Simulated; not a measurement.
# Single-point calculation of CuSi23C24 (charge −1) (part 1 of 2)

CuSi23C24 (defect cell, 48 atoms in the cell, total charge −1), computed with DFT PBE, scalar-relativistic, plane waves, PAW, spin-polarised.

The structure derives from an entry of the Crystallography Open Database.

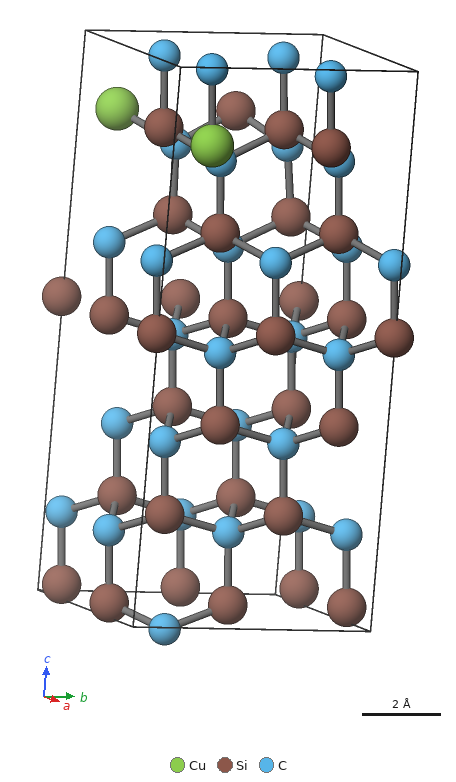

**Figure 1.** The structure as given in the input (ball-and-stick view of the cell of the calculation, seen slightly off an axis). An atom can appear more than once, as a periodic image. Near neighbours in the periodic cell (some may lie outside the picture): Cu has 4 C at 2.00 to 2.02 Å; Si has 4 C at 1.85 to 1.90 Å; C has 4 Si at 1.87 to 1.90 Å; C has 1 Cu at 2.00 to 2.02 Å and 3 Si at 1.85 to 1.88 Å.

**Input**
```yaml
crystal:
  lattice:
    - [-6.1556, 0.0, 0.0]
    - [-3.0778, -5.335, 0.0]
    - [-3.0778, 0.0, 15.1219]
  atoms:
    - { symbol: Cu, position: [0.986939582, 0.1667662195, 0.860098537], spin: 0.09 }
    - { symbol: Si, position: [0.4893088043, 0.1617709543, 0.8601083041] }
    - { symbol: Si, position: [0.9826836393, 0.6685398227, 0.8600316498] }
    - { symbol: Si, position: [0.489276357, 0.6687121066, 0.860107274] }
    - { symbol: Si, position: [0.9047818404, 0.8332451649, 0.3575231811] }
    - { symbol: Si, position: [0.404779541, 0.833619175, 0.3571379383] }
    - { symbol: Si, position: [0.9055125349, 0.3326546952, 0.3572188874] }
    - { symbol: Si, position: [0.4049911344, 0.3326232049, 0.3572031224] }
    - { symbol: Si, position: [0.9882734173, 0.5002484055, 0.523622431] }
    - { symbol: Si, position: [0.4893511588, 0.4998748879, 0.5218286333] }
    - { symbol: Si, position: [0.988206351, -0.0003137603, 0.5237156891] }
    - { symbol: Si, position: [0.4887849088, -0.000297197, 0.5236939055] }
    - { symbol: Si, position: [0.7377515589, 0.4987504005, 0.0260084246] }
    - { symbol: Si, position: [0.2379169812, 0.4996327246, 0.0252073235] }
    - { symbol: Si, position: [0.7375839157, 0.9995750418, 0.0259161007] }
    - { symbol: Si, position: [0.236419754, 0.999933617, 0.0259903525] }
    - { symbol: Si, position: [0.7380507432, 0.8330875981, 0.6911193163] }
    - { symbol: Si, position: [0.2398979991, 0.8315088181, 0.6891147883] }
    - { symbol: Si, position: [0.7373750305, 0.3339770642, 0.6890684365] }
    - { symbol: Si, position: [0.2398391724, 0.3339061588, 0.689075788] }
    - { symbol: Si, position: [0.821806252, 0.1663054341, 0.1909285487] }
    - { symbol: Si, position: [0.3214646555, 0.1660709698, 0.1917025581] }
    - { symbol: Si, position: [0.8209182041, 0.6665281641, 0.1919614797] }
    - { symbol: Si, position: [0.3212243884, 0.6664666935, 0.1919943179] }
    - { symbol: C, position: [0.9252955276, 0.5004683757, 0.6493105382] }
    - { symbol: C, position: [0.4273773693, 0.4999279224, 0.6456075774] }
    - { symbol: C, position: [0.9253008139, 0.9994995145, 0.6493880689] }
    - { symbol: C, position: [0.4261962464, 0.9995513237, 0.649365142] }
    - { symbol: C, position: [0.6738318001, 0.5014159686, 0.151536035] }
    - { symbol: C, position: [0.1752624985, 0.4997122053, 0.1504618274] }
    - { symbol: C, position: [0.67407241, -0.0013096799, 0.1513920423] }
    - { symbol: C, position: [0.1766277453, -0.0014080169, 0.1514471298] }
    - { symbol: C, position: [0.92062996, 0.1661445041, 0.992100008], spin: 0.1 }
    - { symbol: C, position: [0.4250972033, 0.1657688041, 0.9839762527] }
    - { symbol: C, position: [0.9247203193, 0.6662552112, 0.9839243653] }
    - { symbol: C, position: [0.4253892797, 0.6666122069, 0.9839497585] }
    - { symbol: C, position: [0.8423369085, 0.8332784085, 0.4824267363] }
    - { symbol: C, position: [0.3422033377, 0.8340861845, 0.48191227] }
    - { symbol: C, position: [0.8435196785, 0.3326218434, 0.4819717086] }
    - { symbol: C, position: [0.34231287, 0.3325946925, 0.4819454646] }
    - { symbol: C, position: [0.6755074322, 0.8330516476, 0.8164997746] }
    - { symbol: C, position: [0.1873782101, 0.8132467458, 0.8126319555], spin: 0.2 }
    - { symbol: C, position: [0.6570275097, 0.3434082837, 0.8125552931], spin: 0.2 }
    - { symbol: C, position: [0.1875735366, 0.3432972102, 0.8125704437], spin: 0.2 }
    - { symbol: C, position: [0.758959609, 0.1662339615, 0.3162271879] }
    - { symbol: C, position: [0.2587176385, 0.1666836186, 0.3162190991] }
    - { symbol: C, position: [0.7590471486, 0.666154035, 0.3167353849] }
    - { symbol: C, position: [0.2583868123, 0.6661158708, 0.316754416] }
magnetization:
  spin_polarized: true
total_charge: -1
basis:
  ecutwfc: 420
  fft_grid_basis: typed
kpoints:
  mp_grid: { grid: [2, 2, 2] }
hamiltonian:
  xc: pbe
  pseudopotentials: { kind: paw }
scf:
  occupations: { method: gaussian, width: 0.05 }
output:
  forces: true
  stress: false
  eigenvalues: true
  bader: true
  write_density: true
  volumetric_format: npy
  populations: true
```

Run on 4 threads of Arm Neoverse V1, 112 GiB of memory available, shared host.

Command:
```bash
dft run input.yaml --threads 4 --pin off --max-ram 10240MiB --backend cpu --events-out ev --progress --plain --runs-dir out
```

**The program's output**
```
Engine: dft, aarch64-unknown-linux-gnu
Pseudopotentials: kind: paw
Pseudopotential: Cu, paw, valence charge 19, recommended cutoff 420 eV (normal), Cu.paw
Pseudopotential: Si, paw, valence charge 4, recommended cutoff 420 eV (normal), Si.paw
Pseudopotential: C, paw, valence charge 4, recommended cutoff 420 eV (normal), C.paw
Functional definition: PBE
  parameter kappa = 0.804
  parameter beta = 0.06672455060314922
  exchange = pbe_x(kappa = kappa, mu = beta*pi^2/3)
  correlation = pbe_c(beta = beta)
Crystal: 48 atoms, lattice volume = 496.605 Å³
Basis set: ecut = 420 eV, 9737 PW (Γ), exchange–correlation on 90×90×216 points (8 copies of the dense FFT grid, shifted against one another)
Bands: 153, of which v1, the nominal top of the filled ones, is band 104 counted from 1 (103 counted from 0)
Symmetry: 1 space group operations
Space group: P1 (ITA 1), of the structure as read, at distance tolerance 7.9e-5 Å
Magnetic group: BNS 1.1 (UNI 1), of the structure as read, at distance tolerance 7.9e-5 Å
k-points: 8
Non-local potential: Cu, projectors of the file, l = 0: 3, l = 1: 2, l = 2: 3, l = 3: 1
Non-local potential: Si, projectors of the file, l = 0: 2, l = 1: 2, l = 2: 2
Non-local potential: C, projectors of the file, l = 0: 2, l = 1: 2, l = 2: 1
PAW form: soft (Blöchl's): semilocal exchange-correlation on the pseudo side does not see the compensation charge
PAW one-centre angular grid: Cu, 590 points (default); XC on 64 Gauss nodes
PAW one-centre angular grid: Si, 110 points (default); XC on 64 Gauss nodes
PAW one-centre angular grid: C, 110 points (default); XC on 64 Gauss nodes
Initial density: superposition of atomic densities (chi_scale 0.1, normalization cell)
Starting moments: Σ|m| = 0.79 μB on 5 of 48 sites
Initial wavefunctions: pseudopotential atomic-orbital guess
Functional: x = pbe(κ = 0.804, μ = 0.2195149727645171), c = pbe(β = 0.06672455060314922)
SCF iter   1: F=—  HF=-27324.985245 eV  |F-HF|=—  |Δ(HF+E_count)|=         —  Δρ=2.12e-1 (↑2.11e-1 ↓2.12e-1)  dr2=1.03e3  dr2_m=3.02e-2  M=0.257 μB ∫|m|=0.305 μB  β_m=0.30  ethr=3.10e-3  ⟨swp⟩=6.0  Hψ=10945  notcnv=0  defer=289
preconditioner: auto → Kerker (q_TF=auto, 2.360 Å⁻¹)  [metal: Δε(μ)=0.006 eV  Ē_g=12.600 eV  σ=0.050 eV  W_gap=0.07  n_scr=108 (ndim 8)  ℏωp=23.6 eV  f_vac=0.000  D(μ)=43.54/eV (n_scr^D=506)]
spin=Collinear: Kerker preconditioning applied to the charge; magnetization (m = ρ↑ − ρ↓) channel mixes plain (no charge-response kernel on spin).
SCF iter   2: F=—  HF=-27330.615588 eV  |F-HF|=—  |Δ(HF+E_count)|=    5.63e0  Δρ=1.05e-1 (↑1.02e-1 ↓1.05e-1)  dr2=1.44e2  dr2_m=2.57e-2  M=0.500 μB ∫|m|=0.521 μB  β_m=0.30  ethr=3.10e-3  ⟨swp⟩=3.1  Hψ=6587  notcnv=0  defer=619
preconditioner: auto → Resta (q_TF=auto, 2.360 Å⁻¹)  ε∞=4.2  [insulator: Δε(μ)=0.124 eV  Ē_g=13.210 eV  σ=0.050 eV  W_gap=0.59  n_scr=108 (ndim 8)  ℏωp=23.6 eV  f_vac=0.000  D(μ)=7.67/eV (n_scr^D=42)  ε∞_Penn≈4.2]
spin=Collinear: Resta preconditioning applied to the charge; magnetization (m = ρ↑ − ρ↓) channel mixes plain (no charge-response kernel on spin).
SCF iter   3: F=—  HF=-27278.090839 eV  |F-HF|=—  |Δ(HF+E_count)|=    5.25e1  Δρ=5.94e-2 (↑5.76e-2 ↓5.94e-2)  dr2=5.47e1  dr2_m=9.73e-3  M=0.500 μB ∫|m|=0.520 μB  β_m=0.30  ethr=3.10e-3  ⟨swp⟩=3.9  Hψ=6712  notcnv=0  defer=680
SCF iter   4: F=—  HF=-27271.656792 eV  |F-HF|=—  |Δ(HF+E_count)|=    6.43e0  Δρ=6.71e-2 (↑6.14e-2 ↓6.71e-2)  dr2=5.76e1  dr2_m=5.91e-2  M=0.329 μB ∫|m|=0.384 μB  β_m=0.30  ethr=3.10e-3  ⟨swp⟩=4.6  Hψ=6504  notcnv=0  defer=684
SCF iter   5: F=—  HF=-27301.162233 eV  |F-HF|=—  |Δ(HF+E_count)|=    2.95e1  Δρ=8.39e-2 (↑8.08e-2 ↓8.39e-2)  dr2=9.34e1  dr2_m=2.86e-2  M=0.006 μB ∫|m|=0.097 μB  β_m=0.30  ethr=3.10e-3  ⟨swp⟩=4.0  Hψ=6420  notcnv=0  defer=640
SCF iter   6: F=—  HF=-27269.311226 eV  |F-HF|=—  |Δ(HF+E_count)|=    3.19e1  Δρ=3.95e-2 (↑3.77e-2 ↓3.95e-2)  dr2=2.19e1  dr2_m=1.02e-2  M=0.488 μB ∫|m|=0.495 μB  β_m=0.30  ethr=3.10e-3  ⟨swp⟩=3.4  Hψ=6350  notcnv=0  defer=680
SCF iter   7: F=—  HF=-27265.345938 eV  |F-HF|=—  |Δ(HF+E_count)|=    3.97e0  Δρ=1.23e-2 (↑1.23e-2 ↓1.22e-2)  dr2=3.17e0  dr2_m=3.77e-3  M=0.498 μB ∫|m|=0.509 μB  β_m=0.30  ethr=3.10e-3  ⟨swp⟩=2.4  Hψ=4578  notcnv=0  defer=698
Mixer restart at iter 7: flushing history
spin-set hold released at iteration 7 (site moments contracting): the magnetisation degrees of freedom join the quasi-Newton model from the next iteration; the mixer history was flushed
SCF iter   8: F=—  HF=-27264.929358 eV  |F-HF|=—  |Δ(HF+E_count)|=   4.17e-1  Δρ=6.18e-3 (↑4.18e-3 ↓6.18e-3)  dr2=2.13e-1  dr2_m=7.27e-3  M=0.499 μB ∫|m|=0.514 μB  β_m=0.27  ethr=1.53e-3  ⟨swp⟩=2.0  Hψ=4549  notcnv=0  defer=698
SCF iter   9: F=—  HF=-27264.839122 eV  |F-HF|=—  |Δ(HF+E_count)|=   9.02e-2  Δρ=2.56e-3 (↑2.56e-3 ↓2.03e-3)  dr2=1.80e-1  dr2_m=2.52e-3  M=0.500 μB ∫|m|=0.515 μB  β_m=0.39  ethr=1.03e-4  ⟨swp⟩=2.4  Hψ=3513  notcnv=0  defer=698
SCF iter  10: F=—  HF=-27264.800478 eV  |F-HF|=—  |Δ(HF+E_count)|=   3.86e-2  Δρ=2.14e-3 (↑1.25e-3 ↓2.14e-3)  dr2=2.58e-2  dr2_m=1.36e-3  M=0.500 μB ∫|m|=0.521 μB  β_m=0.69  ethr=8.66e-5  ⟨swp⟩=2.2  Hψ=3582  notcnv=0  defer=686
SCF iter  11: F=—  HF=-27264.807682 eV  |F-HF|=—  |Δ(HF+E_count)|=   7.20e-3  Δρ=7.59e-4 (↑7.59e-4 ↓7.00e-4)  dr2=1.82e-2  dr2_m=1.40e-4  M=0.500 μB ∫|m|=0.523 μB  β_m=0.57  ethr=1.24e-5  ⟨swp⟩=2.1  Hψ=3465  notcnv=0  defer=686
SCF iter  12: F=—  HF=-27264.808193 eV  |F-HF|=—  |Δ(HF+E_count)|=   5.11e-4  Δρ=1.23e-3 (↑1.00e-3 ↓1.23e-3)  dr2=2.42e-2  dr2_m=7.58e-5  M=0.500 μB ∫|m|=0.524 μB  β_m=0.53  ethr=8.74e-6  ⟨swp⟩=2.0  Hψ=2397  notcnv=0  defer=686
SCF iter  13: F=—  HF=-27264.805637 eV  |F-HF|=—  |Δ(HF+E_count)|=   2.56e-3  Δρ=6.10e-4 (↑4.79e-4 ↓6.10e-4)  dr2=5.30e-3  dr2_m=2.51e-5  M=0.500 μB ∫|m|=0.525 μB  β_m=0.56  ethr=8.74e-6  ⟨swp⟩=2.0  Hψ=2250  notcnv=0  defer=686
SCF iter  14: F=—  HF=-27264.805042 eV  |F-HF|=—  |Δ(HF+E_count)|=   5.94e-4  Δρ=3.92e-5 (↑2.49e-5 ↓3.92e-5)  dr2=1.57e-5  dr2_m=5.67e-7  M=0.500 μB ∫|m|=0.526 μB  β_m=0.72  ethr=2.55e-6  ⟨swp⟩=2.0  Hψ=2376  notcnv=0  defer=686
SCF iter  15: F=—  HF=-27264.805269 eV  |F-HF|=—  |Δ(HF+E_count)|=   2.27e-4  Δρ=3.56e-5 (↑2.50e-5 ↓3.56e-5)  dr2=1.50e-5  dr2_m=2.13e-7  M=0.500 μB ∫|m|=0.526 μB  β_m=0.80  ethr=7.56e-9  ⟨swp⟩=2.4  Hψ=4079  notcnv=0  defer=686
SCF iter  16: F=—  HF=-27264.805269 eV  |F-HF|=—  |Δ(HF+E_count)|=   7.57e-7  Δρ=4.33e-6 (↑4.33e-6 ↓4.28e-6)  dr2=3.40e-7  dr2_m=1.25e-8  M=0.500 μB ∫|m|=0.526 μB  β_m=0.80  ethr=7.23e-9  ⟨swp⟩=2.0  Hψ=2356  notcnv=0  defer=686
SCF iter  17: F=—  HF=-27264.805269 eV  |F-HF|=—  |Δ(HF+E_count)|=   2.24e-8  Δρ=3.27e-6 (↑3.27e-6 ↓1.87e-6)  dr2=1.52e-7  dr2_m=5.35e-9  M=0.500 μB ∫|m|=0.526 μB  β_m=0.69  ethr=4.81e-11  ⟨swp⟩=16.2  Hψ=15792  notcnv=0
SCF iter  18: F=—  HF=-27264.805269 eV  |F-HF|=—  |Δ(HF+E_count)|=   1.01e-8  Δρ=1.40e-6 (↑1.40e-6 ↓1.22e-6)  dr2=2.59e-8  dr2_m=6.63e-10  M=0.500 μB ∫|m|=0.526 μB  β_m=0.63  ethr=4.81e-11  ⟨swp⟩=3.2  Hψ=5559  notcnv=0
SCF iter  19: F=—  HF=-27264.805269 eV  |F-HF|=—  |Δ(HF+E_count)|=   1.74e-9  Δρ=4.34e-7 (↑4.34e-7 ↓1.73e-7)  dr2=8.93e-10  dr2_m=3.03e-10  M=0.500 μB ∫|m|=0.526 μB  β_m=0.79  ethr=1.24e-11  ⟨swp⟩=3.0  Hψ=5010  notcnv=0
SCF iter  20: F=-27264.805269 eV  HF=-27264.805269 eV  |F-HF|=1.47e-9  |Δ(HF+E_count)|=  6.91e-10  Δρ=3.64e-7 (↑3.64e-7 ↓2.85e-7)  dr2=1.40e-9  dr2_m=8.78e-11  M=0.500 μB ∫|m|=0.526 μB  ethr=1.00e-12  ⟨swp⟩=2.1  Hψ=4180  notcnv=0
SCF 1 converged in 20 iterations: F = -27264.805269 eV  dr2 = 1.40e-9
  greatest PAW one-centre occupation: 1.000 electrons in one spin orbital (limit 2), on the Cu atom at site 0 (counted from 0), in its partial waves of l = 0
```

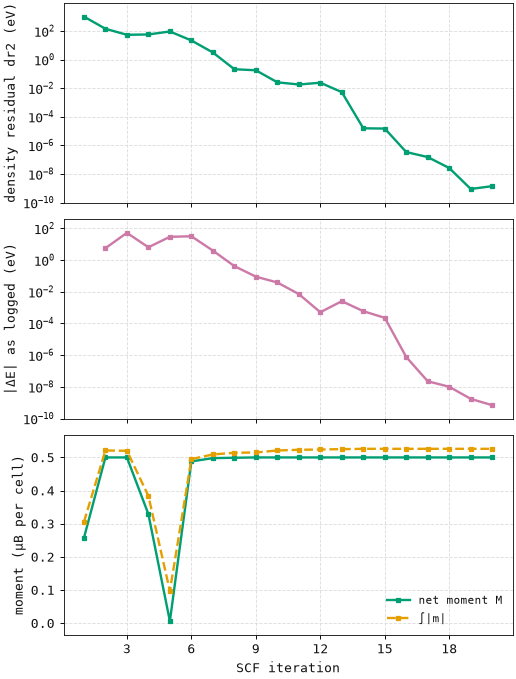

**Figure 2.** Convergence of the self-consistent field: density residual dr2, size of the energy change and magnetic moment against the SCF iteration. The residual falls almost steadily, with no more than small rises. The net moment goes from 0.3 to 0.5 μB per cell.

```
SCF converged after 20 iterations
Magnetization: 0.5000 μB (104.2500 up, 103.7500 down)
Absolute magnetization: 0.5282 μB (∫|ρ↑−ρ↓|, with the PAW one-centre terms)
Spin contamination: 0.0008 ħ² per cell (⟨S²⟩ above its minimum at these occupations)
Per-site moments (μB) at R_I (Å): [(0.09265729664353806, 0.8233992712613047), (0.0011195399640847859, 0.7727118892882268), (0.0012527939513238564, 0.7727625738490052), (0.0012262260113734135, 0.7725544122178928), (-2.38608216342737e-5, 0.7757616721362891), (-2.0712267572749938e-5, 0.7761411310125697), (-1.3728856466572676e-5, 0.7751631657575914), (-1.3671460697989538e-5, 0.7751305404985108), (-6.228353413369467e-5, 0.7766392520480992), (-5.037642942107677e-5, 0.7721063088692273), (-6.352428269263941e-5, 0.7762093359664856), (-6.39319320642018e-5, 0.776157362653981), (0.0006651469541639515, 0.7619098838238131), (0.0001604972165729393, 0.7780149538609681), (0.0006168970934805215, 0.761560036833434), (0.0006119145701813495, 0.7617458783327251), (1.7753251815346188e-5, 0.7767832567880346), (-6.957110186352657e-5, 0.7715208789156542), (-7.971314264358248e-5, 0.7713704308459056), (-8.191784633401141e-5, 0.7714505019449339), (4.30054968067635e-6, 0.777044254733139), (3.05422671885421e-5, 0.7731080928085309), (3.334030913871709e-5, 0.7733807049987511), (3.342353948446599e-5, 0.7733791496768404), (0.0014550586047984994, 0.776243308688908), (0.00448483816317936, 0.7721063088692273), (0.0015147593638849908, 0.7762408826942157), (0.0015198156667521972, 0.7762981722712776), (0.0006133032253526535, 0.7733791496768404), (1.4290647439725944e-5, 0.7778778735951072), (0.0005323189615626866, 0.7732370517285881), (0.0005365616199568069, 0.7731080928085309), (0.0036280894887062345, 0.761560036833434), (0.0004343500432291805, 0.7727118892882268), (0.0003969942247281648, 0.7728659825492566), (0.0004051106655866291, 0.7725544122178928), (-7.938288436331315e-5, 0.776157362653981), (0.00018269458649134253, 0.7764973806440255), (0.00016673016803787823, 0.7760378138949002), (0.0001680170421388564, 0.7761320134602857), (0.0018416094180357834, 0.7725674918582329), (0.0731941949972096, 0.7715208789156542), (0.06831677801934476, 0.7713704308459056), (0.06864136399353561, 0.7714505019449339), (-4.18793757180191e-5, 0.7767240722915405), (7.771695286117585e-5, 0.7751305404985108), (7.797444222376466e-5, 0.7757985719073244), (7.765898660684512e-5, 0.7757616721362891)]
Free energy (F): -27264.805269 eV
Harris-Foulkes:  -27264.805269 eV  (|F-HF|=1.47e-9)
Internal energy: -27264.795687 eV  (E = F + TS)
E sigma→0 (E₀):  -27264.800478 eV
Entropy (-TS):   -0.009581 eV (-0.200 meV/atom)
Fermi energy:    11.012277 eV
--- Per-component energies (eV) ---
  E_band       = 223.065813
  E_kinetic    = 3533.685325
  E_local      = -9687.643758  (includes V_loc(G=0)·N_el)
  E_nonlocal   = 1608.020585
  E_hartree    = 4067.844164
  E_xc         = -2576.028363
  E_vxc        = -2706.040675  (∫ρ·V_xc dr)
  E_paw        = -15835.623946  (= ΣΔE_a)
  E_vpaw       = -660.648207  (= ΣTr[D̂ρ^β])
  E_aug_tail   = 0.000567  (compensation charges beyond the density's cutoff)
  E_ewald      = -8375.050261
  E_smearing   = -0.009581  (= −TS)
  E_closure    = 0.000000  (closes the sum)
  E_deformation_potential = -18.105538  (in the stress; not in F)
  Σ components = -27264.805269   (vs F -27264.805269, Δ=0.00e0)
```

Cost: the run behind this (48 atoms in its input) took 3.7 min of wall time on 4 threads of Arm Neoverse V1. The machine was shared, so the time is rough. The program was a development build.
